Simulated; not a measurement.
Run report: Ir₂P, band-structure calculation (part 1 of 3)

System: Ir₂P (slab, 12 atoms in the cell).
Method: DFT PBEsol, spin-orbit coupling, plane waves, PAW.

The structure derives from an entry of the Crystallography Open Database. It belongs to a series of runs on one base structure; here: bands of the relaxed slab with spin-orbit coupling. Figures and captions count atoms from 1; the log counts them from 0 in places.

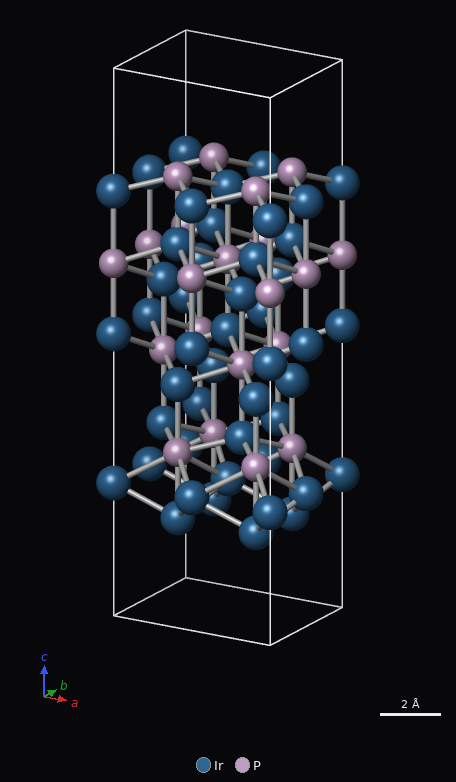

Fig. 1: The structure (ball-and-stick view of the 2 × 2 repeat of the cell, with the vacuum cut short, seen slightly off an axis).

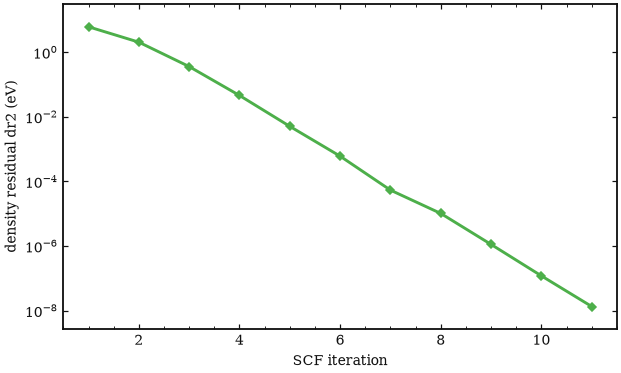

Fig. 2: Convergence of the self-consistent field: density residual dr2 against the SCF iteration. The residual falls at every step.

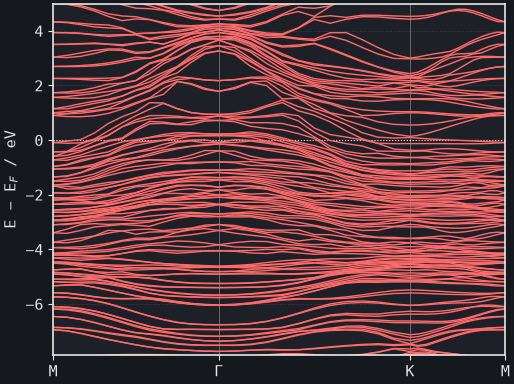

Fig. 3: Band structure along M–Γ–K–M, with energies from the Fermi level. Bands cross the Fermi level: a metal at this level of theory.

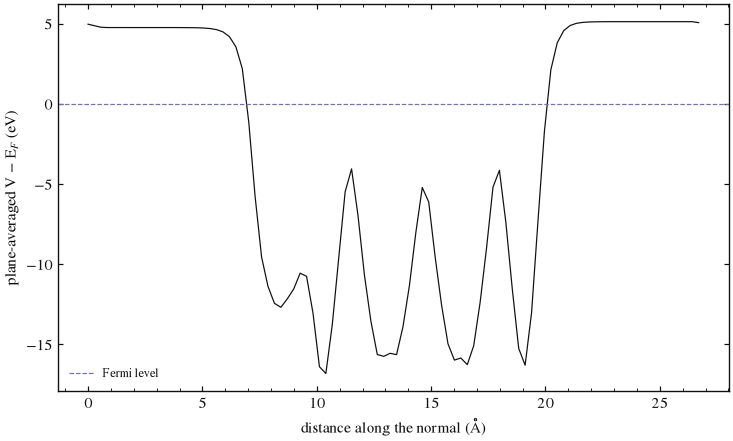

Fig. 4: Plane average of the electrostatic potential energy of an electron across the cell, from the Fermi level. The vacuum level lies 5.12 eV above the Fermi level on the upper side and 4.75 eV on the lower.

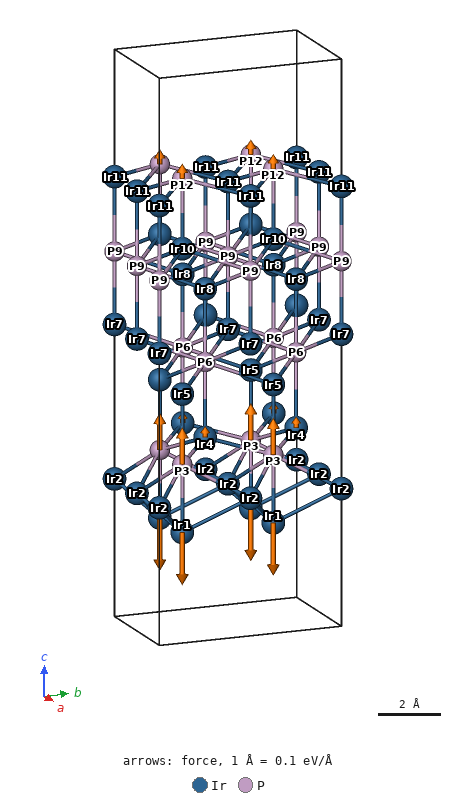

Fig. 5: Forces on the atoms as orange arrows (ball-and-stick view of the 2 × 2 repeat of the cell, with the vacuum cut short, seen slightly off an axis; atoms are numbered from 1 in the order of the input); the smallest are left out. The largest act on Ir1 (0.17 eV/Å); P3 (0.12 eV/Å). The geometry is not a stationary point of this energy.

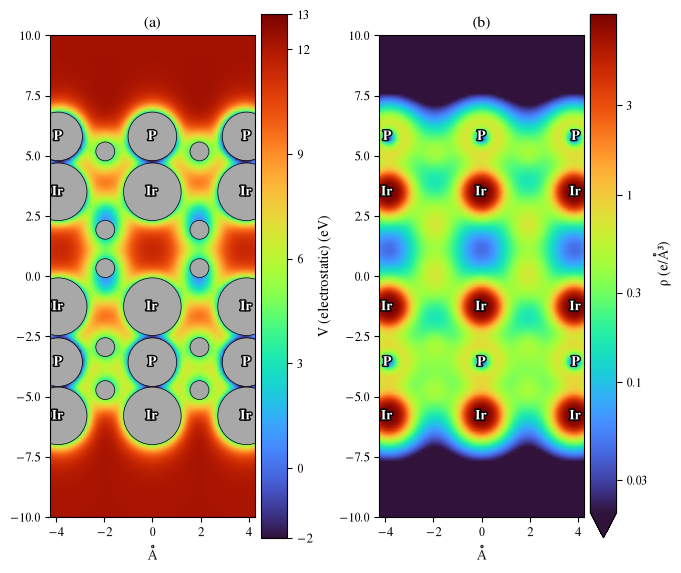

Fig. 6: (a) electrostatic potential energy of an electron; (b) valence pseudo-density on the (010) plane of the calculation cell, a cut from vacuum to vacuum. Grey discs, where drawn, cover atomic cores. Atoms in the plane: Ir and P. P–Ir (2.23 Å): ρ at the midpoint is about 0.94 e/Å³. P–Ir (2.30 Å): ρ is about 0.81 e/Å³ halfway. The density dies away to nearly zero in the vacuum. Core electrons are frozen (PAW), so the fields are smoothed inside the atomic spheres.

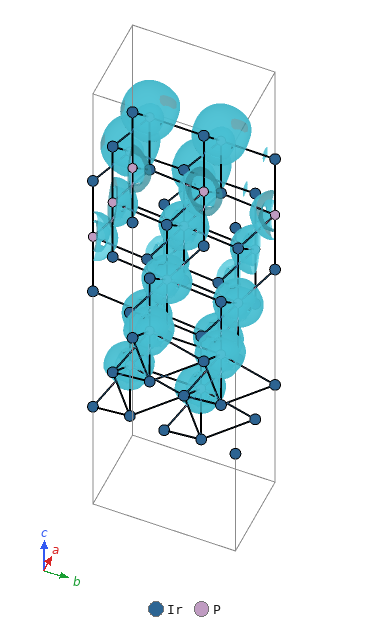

Fig. 7: Isosurface of the electron localisation function at 0.6 (cyan), seen at an oblique angle. Core shells and regions of very low density are left out. Sticks mark near contacts. Counts are for one cell; the picture repeats the cell along the surface.  Values along the shortest contacts: P–Ir (2.23 Å): the ELF is about 0.55 at the midpoint. Ir–Ir (2.50 Å): the ELF is about 0.40 at the midpoint; no shared electron pair.

The input and output of the run follow.

### The input
```yaml
crystal:
  lattice:
    - [3.9121984749, 0.0, 0.0]
    - [-1.9560992374, 3.3880632639, 0.0]
    - [0.0, 0.0, 26.9786125449]
  atoms:
    - { symbol: Ir, position: [0.6666666667, 0.3333333333, 0.2878218136] }
    - { symbol: Ir, position: [0.0, 0.0, 0.3274251272] }
    - { symbol: P, position: [0.6666666667, 0.3333333333, 0.3704337283] }
    - { symbol: Ir, position: [0.3333333333, 0.6666666667, 0.3935744533] }
    - { symbol: Ir, position: [0.6666666667, 0.3333333333, 0.455878882] }
    - { symbol: P, position: [0.3333333333, 0.6666666667, 0.4852588202] }
    - { symbol: Ir, position: [0.0, 0.0, 0.5151833645] }
    - { symbol: Ir, position: [0.3333333333, 0.6666666667, 0.5741974698] }
    - { symbol: P, position: [0.0, 0.0, 0.6039338029] }
    - { symbol: Ir, position: [0.6666666667, 0.3333333333, 0.6326992505] }
    - { symbol: Ir, position: [0.0, 0.0, 0.6948588871] }
    - { symbol: P, position: [0.6666666667, 0.3333333333, 0.7179349372] }
basis:
  ecutwfc: 420
kpoints:
  mp_grid: { grid: [9, 9, 1] }
  band_path:
    path:
      - [0.5, 0, 0]
      - [0, 0, 0]
      - [0.3333333333333, 0.3333333333333, 0]
      - [0.5, 0, 0]
    npoints: 12
hamiltonian:
  xc: pbesol
scf:
  occupations: { method: gaussian, width: 0.1 }
  n_extra_bands: 60
output:
  forces: true
  eigenvalues: true
  populations: true
  fatbands: true
  write_density: true
  write_potential: true
  elf: true
  volumetric_format: npy
magnetization:
  noncollinear: true
  spin_orbit: true
efield:
  axis: 3
  dipole_correction: true
  ramp_width: 0.04
```

Launched with:
```bash
dft run input.yaml --threads 4 --pin off --max-ram 10240MiB --backend cpu --events-out ev --progress --plain --runs-dir out
```

### Output
```
scf.n_extra_bands = 60 over 156 filled bands (N_el = 156.0): the run solves 216 bands
Engine: dft, aarch64-unknown-linux-gnu
Pseudopotentials: kind: paw_fr
Pseudopotential: Ir, paw_fr, valence charge 17, recommended cutoff 420 eV (normal), Ir.paw#standard-fr
Pseudopotential: P, paw_fr, valence charge 5, recommended cutoff 420 eV (normal), P.paw#standard-fr
Functional definition: PBEsol
  exchange = pbesol_x
  correlation = pbesol_c
non-collinear run that drives no moment, with spin-orbit: no starting moment large enough to seed its density (crystal.atoms[].spin), no starting occupations that ask for one, no magnetisation constraint and no magnetic field, so the semilocal B_xc is pinned to zero
Crystal: 12 atoms, lattice volume = 357.595 Å³
Basis set: ecut = 420 eV, 7075 PW (Γ), exchange–correlation on 54×54×384 points (8 copies of the dense FFT grid, shifted against one another)
Bands: 216, of which v1, the nominal top of the filled ones, is band 156 counted from 1 (155 counted from 0)
Symmetry: 6 space group operations + 6 with time reversal
Space group: P3m1 (ITA 156), of the structure as read, at distance tolerance 7.1e-5 Å
k-points: 12 of 81 (time reversal used)
Projection manifold: j_resolved (fully-relativistic pseudo-atomic orbitals)
Non-local potential: Ir, projectors of the file, l = 0: 3, l = 1: 4, l = 2: 4, l = 3: 2
Non-local potential: P, projectors of the file, l = 0: 2, l = 1: 4, l = 2: 4
PAW form: soft (Blöchl's): semilocal exchange-correlation on the pseudo side does not see the compensation charge
PAW frozen core: Ir, regenerated for the run's functional, and the local potential with it (the file was generated under x = pbe(κ = 0.804, μ = 0.2195149727645171), c = pbe(β = 0.06672455060314922))
PAW frozen core: P, regenerated for the run's functional, and the local potential with it (the file was generated under x = pbe(κ = 0.804, μ = 0.2195149727645171), c = pbe(β = 0.06672455060314922))
PAW one-centre angular grid: Ir, 590 points (default); XC on 64 Gauss nodes
PAW one-centre angular grid: P, 110 points (default); XC on 64 Gauss nodes
Initial density: superposition of atomic densities (neutral atoms: chi_scale 0, normalization atom)
Initial wavefunctions: pseudopotential atomic-orbital guess
Functional: x = pbesol(κ = 0.804, μ = 0.12345679012345678), c = pbesol(β = 0.046)
```

Cost: the PBEsol single point with spin-orbit coupling behind this (12 atoms in its input) took 13 min of wall time on 4 threads of Arm Neoverse V2, with a peak memory of 5.8 GiB. The host was shared with other jobs. The program was a development build.
